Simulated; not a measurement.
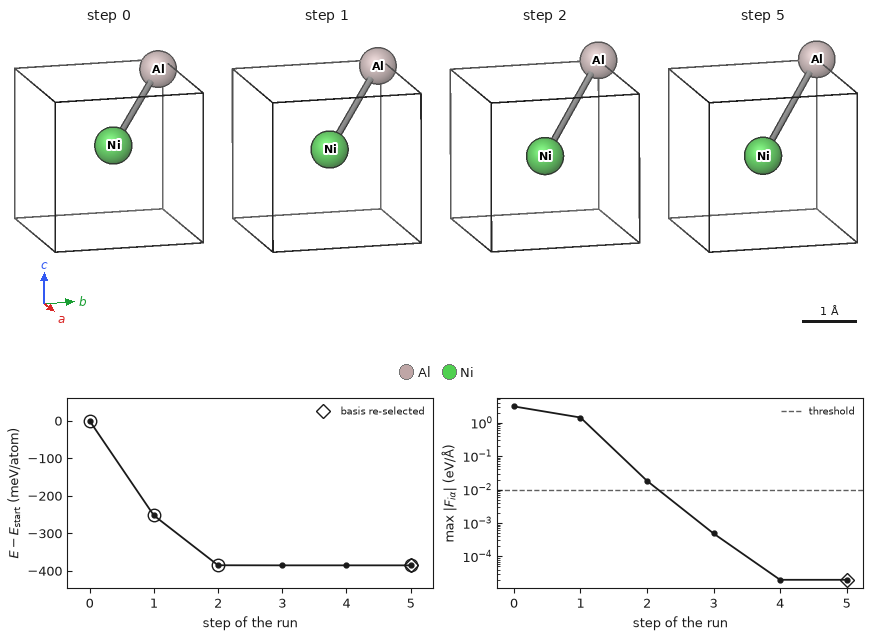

Frames of a relaxation of a crystal of AlNi (set up in P1), marked on the history of the run. The picture is a ball-and-stick view of the cell of the calculation, seen slightly off an axis.

All numbers below come from DFT PBEsol, scalar-relativistic, plane waves, PAW.

The input:
```yaml
crystal:
  lattice:
    - [2.0213280872, -2.0213497884, 0.0]
    - [2.0213280872, 2.0213497884, 0.0]
    - [0.0, 0.0, 2.8694088111]
  atoms:
    - { symbol: Al, position: [0.0372436947, -0.0401121325, -0.0563477338] }
    - { symbol: Ni, position: [0.4627563053, 0.5401121325, 0.5563477338] }
basis:
  ecutwfc: 420
kpoints:
  mp_grid: { grid: [12, 12, 12] }
hamiltonian:
  xc: pbesol
scf:
  occupations: { method: gaussian, width: 0.15 }
output:
  forces: true
  stress: true
  eigenvalues: true
relax:
  adjacent_minimum: "off"
  f_tol: 0.01
  max_steps: 80
  cell: { stress_tol: 0.1 }
```

Run as
```bash
dft run input.yaml --threads 1 --pin off --max-ram 2560MiB --backend cpu --events-out ev --progress --plain --runs-dir out
```

### What happens along the run?

Over 4 accepted moves (5 points after the start) the energy falls by 385 meV per atom. The largest force component goes from 3.1 to under 0.0001 eV/Å. Pressure: 15.25 GPa at the start and −0.01 GPa at the end. At 1 point the geometry stayed and the basis and grid were re-selected for the new cell (energy shift of less than 0.05 meV per atom at most each time). The largest moves relative to the cell, 0.22 Å, are those of Al1 and Ni2. Al1 goes along [−2 2 3]. Largest moves by element: Al 0.22 Å, Ni 0.22 Å. The drawn cell changes at constant volume: a = b 2.859 → 2.863 Å (+0.1 %), c 2.869 → 2.862 Å (−0.2 %). Among the contacts that change: Al1–Ni2 2.922 → 2.479 Å, Al1–Ni2 (another image) 2.038 → 2.479 Å, Al1–Ni2 (another image) 2.706 → 2.479 Å, Al1–Ni2 (another image) 2.318 → 2.479 Å. Within 0.06 Å the space group is Cm at the start and Pm-3m at the end; at a tighter tolerance it can be lower. The run took 87 s on 1 thread of Intel(R) Xeon(R) 6975P-C (Granite Rapids), on a shared host, peak memory 0.73 GiB. Energy changes below include the shifts from bases selected anew. From step 0 to 1: Al and Ni atoms move most (0.08 Å), volume +0.5 %, energy −252 meV per atom. From step 1 to 2: Al and Ni atoms move most (0.14 Å), volume −0.8 %, energy −133 meV per atom. From step 2 to 5: volume +0.3 %, energy −0.3 meV per atom.
